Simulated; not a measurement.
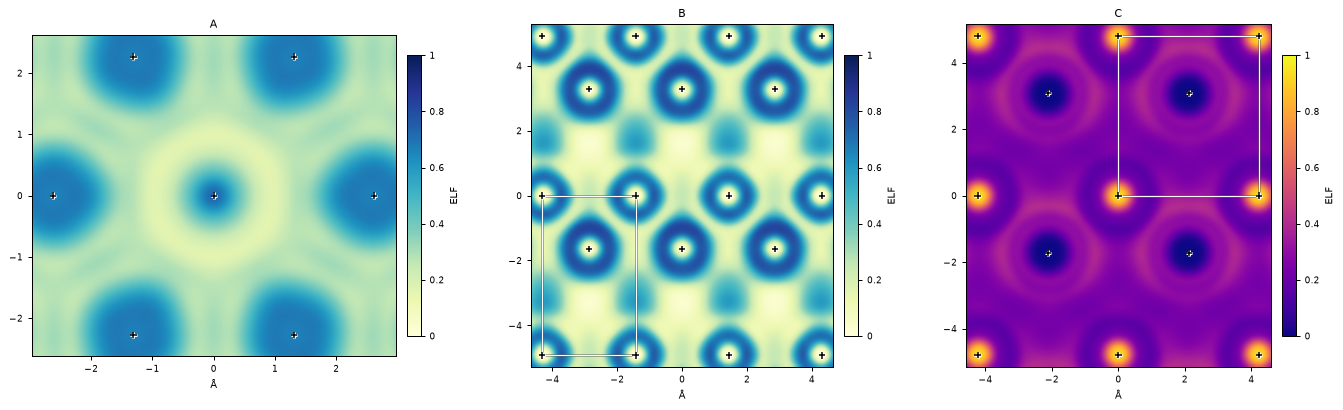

The ELF of 3 systems, each on a plane through atoms (crosses mark nuclei in the plane).

All numbers below come from DFT PBEsol, scalar-relativistic, plane waves, PAW.

System 1: NiPt₃, the (111) plane of the conventional cell. Space group Pm-3m; a structure from a database of computed crystals, not necessarily the ambient phase; changed on purpose from its base cell (volume × 0.91); computed pressure about 33 GPa in this cell; spin-polarised.

System 2: Cu₃Sn, the (010) plane of the conventional cell. Space group Pmmn; computed without spin polarisation.

System 3: WN, the (110) plane of the conventional cell. Space group P-6m2; computed without spin polarisation.

```xyz
2
Lattice="2.8436 0.0000 0.0000 -1.4218 2.4626 0.0000 0.0000 0.0000 2.8732" Properties=species:S:1:pos:R:3 pbc="T T T"
W     0.0000    1.6418    1.4366
N     0.0000    0.0000    0.0000
```

> Match each panel to its system.

Panel A is system 1, NiPt₃: the plane holds Ni and Pt. Ni–Pt (2.62 Å): the ELF is about 0.30 at the midpoint; no shared electron pair shows on this line. Panel B is system 3, WN: the plane holds W and N. W–N (2.18 Å): the ELF peaks at about 0.80 in the valence shell of N, 0.7 Å from its nucleus, and is about 0.25 at the midpoint. Panel C is system 2, Cu₃Sn: the plane holds Cu and Sn.

Wall time of the runs: PBEsol single point (4 atoms), 18 s on one thread; PBEsol cell relaxation (2 runs, 2 to 8 atoms), 49 to 78 s each on 1 to 4 threads. They ran on various AMD EPYC, Arm Neoverse and Intel Xeon processors. The times give a sense of scale, and aren't a controlled comparison. The hosts were shared with other jobs. The program was a development build.
